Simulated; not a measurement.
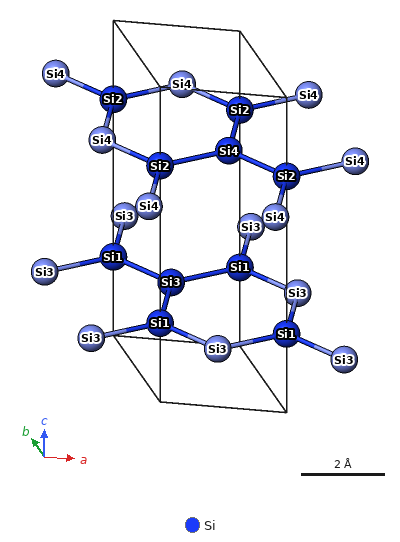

Fig. 1: The structure as given in the input (ball-and-stick view of the cell of the calculation, seen at an oblique angle; neighbours outside the cell are drawn fainter; atoms are numbered from 1 in the order of the input).

## From Si to C

System: Si (4 atoms in the cell).
Method of the first run: DFT PBEsol, scalar-relativistic, plane waves, PAW, no spin polarisation.
System of the second run: C (P6₃/mmc, 4 atoms in the cell).

On the first run: The structure was made by swapping elements on the sites of another compound; it need not be a known phase. On the second run: The structure derives from a Materials Project entry. Text and figures count atoms from 1; the logs count them from 0 in places.

### The input, the first run
```yaml
crystal:
  lattice:
    - [3.1197136812, 0.0, 0.0]
    - [-1.5598568406, 2.7017513004, 0.0]
    - [0.0, 0.0, 9.2534698313]
  atoms:
    - { symbol: Si, position: [0.0, 0.0, 0.25] }
    - { symbol: Si, position: [0.0, 0.0, 0.75] }
    - { symbol: Si, position: [0.3333333333, 0.6666666667, 0.25] }
    - { symbol: Si, position: [0.6666666667, 0.3333333333, 0.75] }
basis:
  ecutwfc: 420
kpoints:
  mp_grid: { grid: [6, 6, 2] }
hamiltonian:
  xc: pbesol
scf:
  occupations: { method: gaussian, width: 0.1 }
output:
  forces: true
  stress: true
  eigenvalues: true
relax:
  adjacent_minimum: "off"
  f_tol: 0.05
  max_steps: 60
  cell: { stress_tol: 0.5 }
```

Command:
```bash
dft run input.yaml --threads 1 --pin off --max-ram 2560MiB --backend cpu --events-out ev --progress --plain --runs-dir out
```

Hardware: 1 thread of Intel Xeon (Granite Rapids), 32 GiB of memory available, shared host.

### Output, shortened to warnings, some set-up lines, iterations and results (the first run)
```
Basis set: ecut = 420 eV, 1531 PW (Γ), exchange–correlation on 48×48×128 points (8 copies of the dense FFT grid, shifted against one another)
Symmetry: 24 space group operations
k-points: 14 of 72
Initial density: superposition of atomic densities (neutral atoms: chi_scale 0, normalization atom), corrected by the library's trained network
[...]
SCF iter   1: F=—  HF=-2468.203900 eV  |F-HF|=—  |Δ(HF+E_count)|=         —  Δρ=4.41e-3  dr2=9.81e-3  ethr=1.77e-3  ⟨swp⟩=7.4  Hψ=1338  notcnv=0
SCF iter   2: F=—  HF=-2468.207176 eV  |F-HF|=—  |Δ(HF+E_count)|=   3.28e-3  Δρ=1.06e-3  dr2=1.48e-3  ethr=6.13e-5  ⟨swp⟩=2.4  Hψ=409  notcnv=0
SCF iter   3: F=—  HF=-2468.207022 eV  |F-HF|=—  |Δ(HF+E_count)|=   1.54e-4  Δρ=3.16e-4  dr2=1.26e-4  ethr=9.26e-6  ⟨swp⟩=2.1  Hψ=276  notcnv=0
SCF iter   4: F=—  HF=-2468.207077 eV  |F-HF|=—  |Δ(HF+E_count)|=   5.55e-5  Δρ=7.02e-5  dr2=1.10e-5  ethr=7.91e-7  ⟨swp⟩=2.0  Hψ=193  notcnv=0
SCF iter   5: F=—  HF=-2468.207108 eV  |F-HF|=—  |Δ(HF+E_count)|=   3.10e-5  Δρ=1.11e-5  dr2=6.32e-8  ethr=6.85e-8  ⟨swp⟩=2.4  Hψ=271  notcnv=0
[... 126 lines ...]
SCF iter   5: F=-2483.797428 eV  HF=-2483.797428 eV  |F-HF|=1.82e-12  |Δ(HF+E_count)|=  9.23e-11  Δρ=5.89e-8  dr2=3.99e-13  ethr=1.00e-12  ⟨swp⟩=1.0  Hψ=168  notcnv=0
SCF iter   6: F=-2483.797428 eV  HF=-2483.797428 eV  |F-HF|=4.55e-13  |Δ(HF+E_count)|=  1.82e-12  Δρ=2.16e-8  dr2=1.44e-13  ethr=1.00e-12  ⟨swp⟩=1.0  Hψ=168  notcnv=0
SCF iter   7: F=-2483.797428 eV  HF=-2483.797428 eV  |F-HF|=4.55e-13  |Δ(HF+E_count)|=  4.55e-13  Δρ=9.12e-9  dr2=3.23e-14  ethr=1.00e-12  ⟨swp⟩=1.0  Hψ=392  notcnv=0
SCF 17 converged in 7 iterations: F = -2483.797428 eV  dr2 = 3.23e-14
relax step  17: F+E_penalty+E_count = -2483.79742803 eV  Δ(F+E_penalty+E_count) = -5.977e-5 eV  max|allowed force component| = 1.480e-16 eV/Å  Δτ_max = 0.0000 Å  P = +0.004 …
basis re-selected at this cell: Δ(F+E_penalty+E_count) = -5.977e-5 eV, ΔP = +0.000 GPa vs the last step (what re-selecting the basis moved, of the pressure what is left beyond the Pulay correction that the steps carried, after the strain that the cell walked since its last selection, with what the …
SCF converged after 7 iterations
Free energy (F): -2483.797428 eV
Harris-Foulkes:  -2483.797428 eV  (|F-HF|=4.55e-13)
Internal energy: -2483.795117 eV  (E = F + TS)
E sigma→0 (E₀):  -2483.796272 eV
Entropy (-TS):   -0.002311 eV (-0.578 meV/atom)
Fermi energy:    6.532768 eV
--- Per-component energies (eV) ---
  E_band       = 20.606477
  E_kinetic    = 159.284024
  E_local      = -94.534891  (includes V_loc(G=0)·N_el)
  E_nonlocal   = 104.111064
  E_hartree    = 23.578482
  E_xc         = -217.883874
  E_vxc        = -186.143830  (∫ρ·V_xc dr)
  E_paw        = -1995.142544  (= ΣΔE_a)
  E_vpaw       = -9.266878  (= ΣTr[D̂ρ^β])
  E_aug_tail   = 0.000025  (compensation charges beyond the density's cutoff)
  E_ewald      = -463.333645
  E_core_change = 0.126243  (= ΣΔE_core)
  E_smearing   = -0.002311  (= −TS)
  E_closure    = 0.000000  (closes the sum)
  Σ components = -2483.797428   (vs F -2483.797428, Δ=0.00e0)
--- Forces (eV/Å), atoms counted from 1 ---
  atom   1  Si     0.00000000    -0.00000000     0.00000000
  atom   2  Si    -0.00000000     0.00000000    -0.00000000
  atom   3  Si    -0.00000000     0.00000000    -0.00000000
  atom   4  Si     0.00000000    -0.00000000     0.00000000
  max |Σ_I F_I| component: 9.25e-18 eV/Å
--- Stress (GPa, compression-positive) ---
        0.000413      -0.000000       0.000000
        0.000000       0.000413      -0.000000
        0.000000      -0.000000       0.012540
  P = ⅓ Tr σ = 0.0045 GPa (0.045 kbar)
--- Relaxed structure (15 steps of the walk, 15 accepted, 2 SCFs on fresh bases) ---
  F+E_penalty+E_count = -2483.79742803 eV   max|allowed force component| = 1.480e-16 eV/Å   (the final SCF, on the basis selected at the relaxed cell)
  cell:  # Å, volume = 78.8334 Å³
    - [3.924573352897239, 1.6547830658389536e-33, 3.0469062034470183e-34]
    - [-1.9622866764486195, 3.3987802226244783, -5.1651416819580025e-18]
    - [9.03751353932893e-34, -1.7690556018550955e-17, 5.910098914760443]
  atoms:
[...]
```

The input of the second run differs as follows (lines with − go, lines with + come):
```diff
-    - [3.1197136812, 0.0, 0.0]
-    - [-1.5598568406, 2.7017513004, 0.0]
-    - [0.0, 0.0, 9.2534698313]
+    - [2.4672912616, 0.0, 0.0]
+    - [-1.2336456308, 2.1367369111, 0.0]
+    - [0.0, 0.0, 7.803073]
-    - { symbol: Si, position: [0.0, 0.0, 0.25] }
-    - { symbol: Si, position: [0.0, 0.0, 0.75] }
-    - { symbol: Si, position: [0.3333333333, 0.6666666667, 0.25] }
-    - { symbol: Si, position: [0.6666666667, 0.3333333333, 0.75] }
+    - { symbol: C, position: [0.0, 0.0, 0.25] }
+    - { symbol: C, position: [0.0, 0.0, 0.75] }
+    - { symbol: C, position: [0.33333333, 0.66666667, 0.25] }
+    - { symbol: C, position: [0.66666667, 0.33333333, 0.75] }
-  mp_grid: { grid: [6, 6, 2] }
+  mp_grid: { grid: [18, 18, 6] }
+  write_density: true
+  write_potential: true
+  elf: true
+  volumetric_format: npy
-  f_tol: 0.05
-  max_steps: 60
-  cell: { stress_tol: 0.5 }
+  f_tol: 0.005
+  max_steps: 80
+  cell: { stress_tol: 0.05 }
```

How does the second run compare with the first run?

The total energies belong to different systems, so their difference says nothing on which is more stable or more accurate. The volume per atom goes from 19.71 to 9.55 Å³. The SCF takes 79 iterations over all geometry steps against 102. The irreducible k-points go from 14 to 148. On the same kind of shared host the second run took about 3 times as long.

### Output, shortened to warnings, some set-up lines, iterations and results (the second run)
```
Basis set: ecut = 420 eV, 777 PW (Γ), exchange–correlation on 36×36×108 points (8 copies of the dense FFT grid, shifted against one another)
Symmetry: 24 space group operations
k-points: 148 of 1944
Initial density: superposition of atomic densities (neutral atoms: chi_scale 0, normalization atom), corrected by the library's trained network
[...]
SCF iter   1: F=—  HF=-986.756699 eV  |F-HF|=—  |Δ(HF+E_count)|=         —  Δρ=4.09e-3  dr2=3.90e-3  ethr=1.77e-3  ⟨swp⟩=5.2  Hψ=9963  notcnv=0
SCF iter   2: F=—  HF=-986.756507 eV  |F-HF|=—  |Δ(HF+E_count)|=   1.92e-4  Δρ=5.24e-4  dr2=1.10e-4  ethr=2.44e-5  ⟨swp⟩=2.6  Hψ=4141  notcnv=0
SCF iter   3: F=—  HF=-986.756470 eV  |F-HF|=—  |Δ(HF+E_count)|=   3.69e-5  Δρ=1.89e-4  dr2=1.28e-5  ethr=6.85e-7  ⟨swp⟩=2.0  Hψ=2915  notcnv=0
SCF iter   4: F=—  HF=-986.756457 eV  |F-HF|=—  |Δ(HF+E_count)|=   1.27e-5  Δρ=9.44e-5  dr2=3.10e-6  ethr=8.00e-8  ⟨swp⟩=2.0  Hψ=2949  notcnv=0
SCF iter   5: F=—  HF=-986.756456 eV  |F-HF|=—  |Δ(HF+E_count)|=   6.35e-7  Δρ=1.96e-5  dr2=1.28e-7  ethr=1.94e-8  ⟨swp⟩=2.6  Hψ=2928  notcnv=0
[... 99 lines ...]
SCF iter   4: F=—  HF=-986.762688 eV  |F-HF|=—  |Δ(HF+E_count)|=   2.92e-9  Δρ=2.31e-6  dr2=1.79e-9  ethr=8.71e-11  ⟨swp⟩=2.3  Hψ=2681  notcnv=0
SCF iter   5: F=—  HF=-986.762688 eV  |F-HF|=—  |Δ(HF+E_count)|=  4.65e-10  Δρ=5.23e-7  dr2=9.21e-11  ethr=1.12e-11  ⟨swp⟩=2.2  Hψ=2908  notcnv=0
SCF iter   6: F=-986.762688 eV  HF=-986.762688 eV  |F-HF|=1.14e-12  |Δ(HF+E_count)|=  2.32e-11  Δρ=7.09e-8  dr2=1.63e-12  ethr=1.00e-12  ⟨swp⟩=6.1  Hψ=7991  notcnv=0
SCF 15 converged in 6 iterations: F = -986.762688 eV  dr2 = 1.63e-12
relax step  15: F+E_penalty+E_count = -986.76268806 eV  Δ(F+E_penalty+E_count) = +8.150e-4 eV  max|allowed force component| = 2.128e-16 eV/Å  Δτ_max = 0.0000 Å  P = -0.007 …
basis re-selected at this cell: Δ(F+E_penalty+E_count) = +8.150e-4 eV, ΔP = -0.006 GPa vs the last step (what re-selecting the basis moved, of the pressure what is left beyond the Pulay correction that the steps carried, after the strain that the cell walked since its last selection, with what the …
SCF converged after 6 iterations
Free energy (F): -986.762688 eV
Harris-Foulkes:  -986.762688 eV  (|F-HF|=1.14e-12)
Internal energy: -986.761873 eV  (E = F + TS)
E sigma→0 (E₀):  -986.762281 eV
Entropy (-TS):   -0.000815 eV (-0.204 meV/atom)
Fermi energy:    6.068454 eV
--- Per-component energies (eV) ---
  E_band       = -49.236106
  E_kinetic    = 363.229504
  E_local      = -704.248755  (includes V_loc(G=0)·N_el)
  E_nonlocal   = 109.671953
  E_hartree    = 223.229013
  E_xc         = -190.330111
  E_vxc        = -236.541024  (∫ρ·V_xc dr)
  E_paw        = -381.923042  (= ΣΔE_a)
  E_vpaw       = -27.805848  (= ΣTr[D̂ρ^β])
  E_aug_tail   = 0.000033  (compensation charges beyond the density's cutoff)
  E_ewald      = -406.474870
  E_core_change = 0.084402  (= ΣΔE_core)
  E_smearing   = -0.000815  (= −TS)
  E_closure    = 0.000000  (closes the sum)
  Σ components = -986.762688   (vs F -986.762688, Δ=0.00e0)
--- Forces (eV/Å), atoms counted from 1 ---
  atom   1  C     -0.00000000     0.00000000    -0.00000000
  atom   2  C      0.00000000    -0.00000000     0.00000000
  atom   3  C      0.00000000    -0.00000000     0.00000000
  atom   4  C     -0.00000000     0.00000000    -0.00000000
  max |Σ_I F_I| component: 7.40e-17 eV/Å
--- Stress (GPa, compression-positive) ---
        0.003205       0.000000      -0.000000
       -0.000000       0.003205       0.000000
       -0.000000      -0.000000      -0.028053
  P = ⅓ Tr σ = -0.0072 GPa (-0.072 kbar)
--- Relaxed structure (11 steps of the walk, 11 accepted, 4 SCFs on fresh bases) ---
  F+E_penalty+E_count = -986.76268806 eV   max|allowed force component| = 2.128e-16 eV/Å   (the final SCF, on the basis selected at the relaxed cell)
  cell:  # Å, volume = 38.1894 Å³
    - [2.4588991102867546, 1.680498918397734e-33, 3.1372159908981017e-18]
    - [-1.2294495551433773, 2.129469094851283, -1.5686079954490524e-18]
    - [9.92178174284996e-18, -4.2082724708834434e-33, 7.293409287113187]
  atoms:
    - { symbol: C, position: [-2.931265375357373e-31, -5.644802222700217e-31, 0.25] }
[...]
```

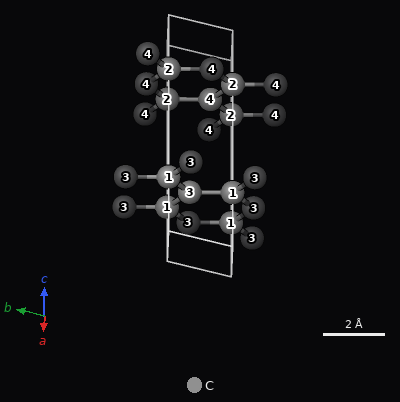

Fig. 2: The input structure of the second run (ball-and-stick view of the cell of the calculation, seen at an oblique angle; neighbours outside the cell are drawn fainter; atoms are numbered from 1 in the order of the input).

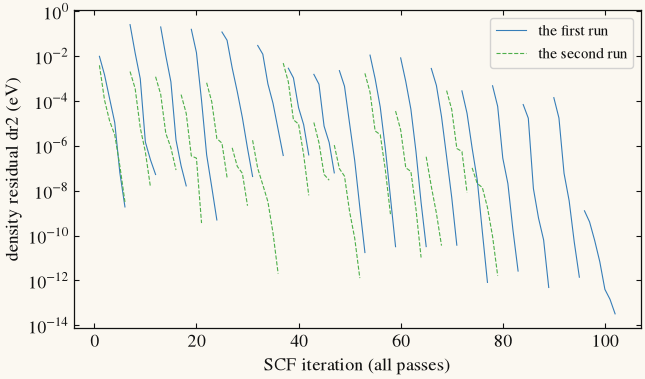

Fig. 3: Convergence of the two runs: density residual dr2 against the SCF iteration. A break in a curve parts two SCF passes. The first run takes 102 iterations in all, and the second run takes 79.

### The two runs side by side

| quantity | the first run | the second run |
| --- | --- | --- |
| outcome | converged | converged |
| free energy per atom (eV) | −620.9494 | −246.6907 |
| energy per atom, smearing taken to zero (eV) | −620.9491 | −246.6906 |
| gap on the mesh (eV) | 0.00 | 0.00 |
| pressure (GPa) | 0.00 | −0.01 |
| volume per atom (Å³) | 19.71 | 9.55 |
| largest force (eV/Å) | 0.000 | 0.000 |
| SCF iterations | 102 | 79 |
| irreducible k-points | 14 | 148 |
| wall time (shared host) | 11 s | 32 s |
